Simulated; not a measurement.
## Run report: C, single-point calculation

- system: C (4 atoms in the cell)
- method: DFT PBE, scalar-relativistic, plane waves, PAW, PAW set soft_1, no spin polarisation

The structure derives from an entry of the Crystallography Open Database.

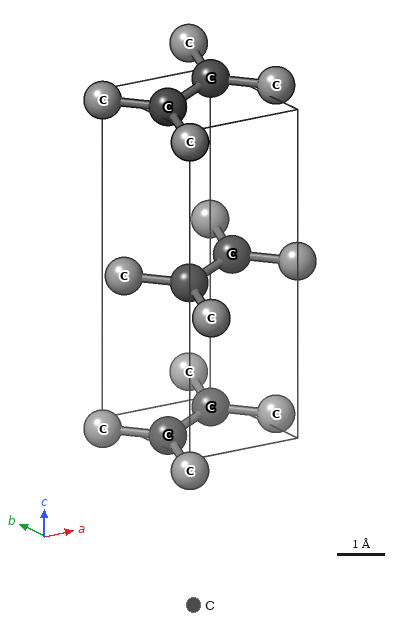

Figure 1. The input geometry (ball-and-stick view of the cell of the calculation, seen at an oblique angle; neighbours outside the cell are drawn fainter). An atom can appear more than once, as a periodic image.

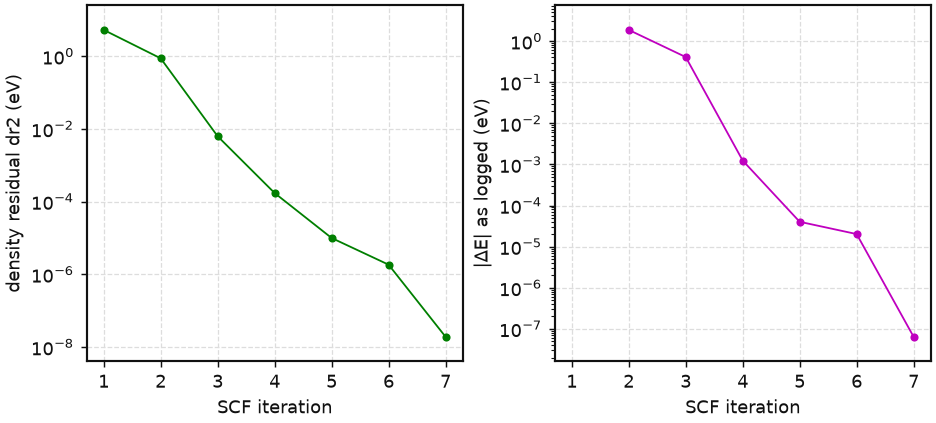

Figure 2. Convergence of the self-consistent field: density residual dr2 and size of the energy change against the SCF iteration. The residual falls at every step.

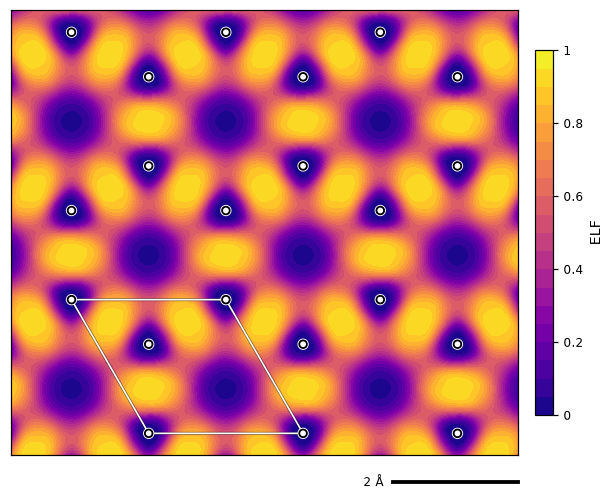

Figure 3. Electron localisation function on the (010) plane of the conventional cell. Circles mark the nuclei in the plane (C). The section cuts through C sites. The fields are those of the smooth PAW valence density.

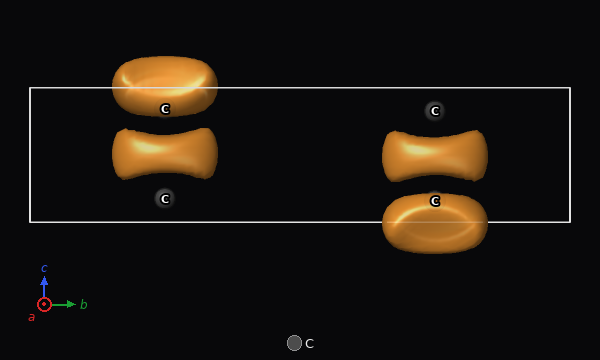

Figure 4. Isosurface of the electron localisation function at 0.7 (orange), seen along the a axis. Core shells and regions of very low density are left out. Sticks mark near contacts. The outline is the cell set on symmetry axes. The ELF exceeds this value in six regions between bonded C–C atoms (shared pairs), counted in one cell of 4 atoms.

The input that produced these results follows, with the program's output.

## The input
```yaml
crystal:
  lattice:
    - [2.4665231295, 0.0, 0.0]
    - [-1.2332615647, 2.1360716891, 0.0]
    - [0.0, 0.0, 8.5653080463]
  atoms:
    - { symbol: C, position: [-0.1576393778, -0.1998958569, 0.0025] }
    - { symbol: C, position: [0.1576393778, 0.1998958569, 0.5025] }
    - { symbol: C, position: [0.175690958, 0.4667670087, 0.0025] }
    - { symbol: C, position: [0.824309042, 0.5332329913, 0.5025] }
basis:
  ecutwfc: 520.0
kpoints:
  mp_grid: { grid: [18, 18, 6] }
hamiltonian:
  xc: pbe
  pseudopotentials: { kind: paw, paw: { folder: soft_1 } }
scf:
  occupations: { method: gaussian, width: 0.15 }
output:
  forces: true
  stress: true
  eigenvalues: true
  write_density: true
  write_potential: true
  elf: true
  volumetric_format: npy
```

Run as:
```bash
dft run input.yaml --threads 2 --pin off --max-ram 4096MiB --backend cpu --events-out ev --progress --plain --runs-dir out
```

## What the program printed
```
Engine: dft, aarch64-unknown-linux-gnu
Pseudopotentials: kind: paw
Pseudopotential: C, paw, valence charge 4, recommended cutoff 420 eV (normal), [file]
Functional definition: PBE
  parameter kappa = 0.804
  parameter beta = 0.06672455060314922
  exchange = pbe_x(kappa = kappa, mu = beta*pi^2/3)
  correlation = pbe_c(beta = beta)
Crystal: 4 atoms, lattice volume = 45.128 Å³
Basis set: ecut = 520 eV, 1201 PW (Γ), exchange–correlation on 40×40×128 points (8 copies of the dense FFT grid, shifted against one another)
Bands: 12, of which v1, the nominal top of the filled ones, is band 8 counted from 1 (7 counted from 0)
Symmetry: 4 space group operations
Space group: P21/m (ITA 11), of the structure as read, at distance tolerance 3.6e-5 Å
k-points: 656 of 1944
Non-local potential: C, projectors of the file, l = 0: 2, l = 1: 2, l = 2: 1
PAW form: soft (Blöchl's): semilocal exchange-correlation on the pseudo side does not see the compensation charge
PAW one-centre angular grid: C, 110 points (default); XC on 64 Gauss nodes
Initial density: superposition of atomic densities (chi_scale 0.1, normalization cell)
Initial wavefunctions: pseudopotential atomic-orbital guess
Functional: x = pbe(κ = 0.804, μ = 0.2195149727645171), c = pbe(β = 0.06672455060314922)
SCF iter   1: F=—  HF=-1006.053711 eV  |F-HF|=—  |Δ(HF+E_count)|=         —  Δρ=1.13e-1  dr2=5.26e0  ethr=3.10e-3  ⟨swp⟩=5.6  Hψ=47152  notcnv=0
preconditioner: auto → LDOS  [metal: Δε(μ)=0.029 eV  Ē_g=16.276 eV  σ=0.150 eV  W_gap=0.11  n_scr=6 (ndim 8)  ℏωp=22.1 eV  f_vac=0.145  D(μ)=0.17/eV (n_scr^D=2)  β→1.0]
SCF iter   2: F=—  HF=-1004.187542 eV  |F-HF|=—  |Δ(HF+E_count)|=    1.87e0  Δρ=4.15e-2  dr2=8.69e-1  ethr=3.10e-3  ⟨swp⟩=3.5  Hψ=25990  notcnv=0
preconditioner: auto → none  [metal: Δε(μ)=0.057 eV  Ē_g=14.702 eV  σ=0.150 eV  W_gap=0.21  n_scr=6 (ndim 8)  ℏωp=22.1 eV  f_vac=0.281  D(μ)=0.13/eV (n_scr^D=0)  β→0.5]
SCF iter   3: F=—  HF=-1003.778299 eV  |F-HF|=—  |Δ(HF+E_count)|=   4.09e-1  Δρ=6.45e-3  dr2=6.23e-3  ethr=3.10e-3  ⟨swp⟩=2.9  Hψ=21217  notcnv=0
SCF iter   4: F=—  HF=-1003.779539 eV  |F-HF|=—  |Δ(HF+E_count)|=   1.24e-3  Δρ=5.88e-4  dr2=1.71e-4  ethr=3.89e-5  ⟨swp⟩=2.6  Hψ=13903  notcnv=0
SCF iter   5: F=—  HF=-1003.779499 eV  |F-HF|=—  |Δ(HF+E_count)|=   4.02e-5  Δρ=1.46e-4  dr2=9.92e-6  ethr=1.07e-6  ⟨swp⟩=2.2  Hψ=12899  notcnv=0
SCF iter   6: F=—  HF=-1003.779519 eV  |F-HF|=—  |Δ(HF+E_count)|=   2.02e-5  Δρ=6.59e-5  dr2=1.83e-6  ethr=6.20e-8  ⟨swp⟩=2.0  Hψ=12934  notcnv=0
SCF iter   7: F=-1003.779519 eV  HF=-1003.779519 eV  |F-HF|=7.45e-9  |Δ(HF+E_count)|=   6.41e-8  Δρ=7.37e-6  dr2=1.90e-8  ethr=6.25e-10  ⟨swp⟩=9.0  Hψ=70004  notcnv=0
SCF 1 converged in 7 iterations: F = -1003.779519 eV  dr2 = 1.90e-8
  greatest PAW one-centre occupation: 0.673 electrons in one spin orbital (limit 2), on the C atom at site 1 (counted from 0), in its partial waves of l = 0
SCF converged after 7 iterations
Free energy (F): -1003.779519 eV
Harris-Foulkes:  -1003.779519 eV  (|F-HF|=7.45e-9)
Internal energy: -1003.777896 eV  (E = F + TS)
E sigma→0 (E₀):  -1003.778708 eV
Entropy (-TS):   -0.001624 eV (-0.406 meV/atom)
Fermi energy:    4.579024 eV
--- Per-component energies (eV) ---
  E_band       = -73.073911
  E_kinetic    = 353.611444
  E_local      = -886.627138  (includes V_loc(G=0)·N_el)
  E_nonlocal   = 93.814970
  E_hartree    = 314.287493
  E_xc         = -187.669458
  E_vxc        = -231.068318  (∫ρ·V_xc dr)
  E_paw        = -400.406847  (= ΣΔE_a)
  E_vpaw       = -31.376245  (= ΣTr[D̂ρ^β])
  E_aug_tail   = 0.000001  (compensation charges beyond the density's cutoff)
  E_ewald      = -290.788360
  E_smearing   = -0.001624  (= −TS)
  E_closure    = 0.000000  (closes the sum)
  Σ components = -1003.779519   (vs F -1003.779519, Δ=0.00e0)
--- Forces (eV/Å), atoms counted from 1 ---
  atom   1  C     -0.00040434     0.00047476     0.00000000
  atom   2  C      0.00040434    -0.00047476    -0.00000000
  atom   3  C     -0.00039101     0.00113151     0.00000000
  atom   4  C      0.00039101    -0.00113151    -0.00000000
  max |Σ_I F_I| component: 5.42e-20 eV/Å
--- Stress (GPa, compression-positive) ---
       -0.021239      -0.004202       0.000000
       -0.004202      -0.014429       0.000000
        0.000000       0.000000       0.082104
  P = ⅓ Tr σ = 0.0155 GPa (0.155 kbar)
--- Band table (eV; the first three rows and the last of 656) ---
  k-point 0: bands = ["-14.9571", "-14.9228", "-3.2670", "-2.7990", "1.5357", "1.5362", "1.5363", "1.5370", "7.6554", "10.9170", "12.9018", "12.9048"]
  k-point 1: bands = ["-14.9548", "-14.9251", "-3.2379", "-2.8330", "1.5358", "1.5362", "1.5363", "1.5370", "7.8043", "10.5251", "12.9022", "12.9048"]
  k-point 2: bands = ["-14.9486", "-14.9314", "-3.1571", "-2.9236", "1.5360", "1.5362", "1.5363", "1.5367", "8.2347", "9.7197", "12.9033", "12.9049"]
  k-point 655: bands = ["-9.7011", "-9.7011", "-8.6648", "-8.6648", "-1.8514", "-1.8514", "2.2177", "2.2177", "6.2566", "6.2566", "11.9459", "11.9459"]
```

## Results in brief

- outcome: converged
- space group (tolerance 0.01 Å): P2₁/m (11)
- electrons treated: 16
- free energy: −1003.7795 eV
- Fermi energy: 4.579 eV
- gap on the k-point mesh: none (metallic)
- pressure: 0.02 GPa
- largest force (length of the vector): 0.001 eV/Å
- hardware: 2 threads of Arm Neoverse N1, 98 GiB of memory available, shared host
- wall time: 34 s (CPU time 66 s)
- peak memory: 0.64 GiB
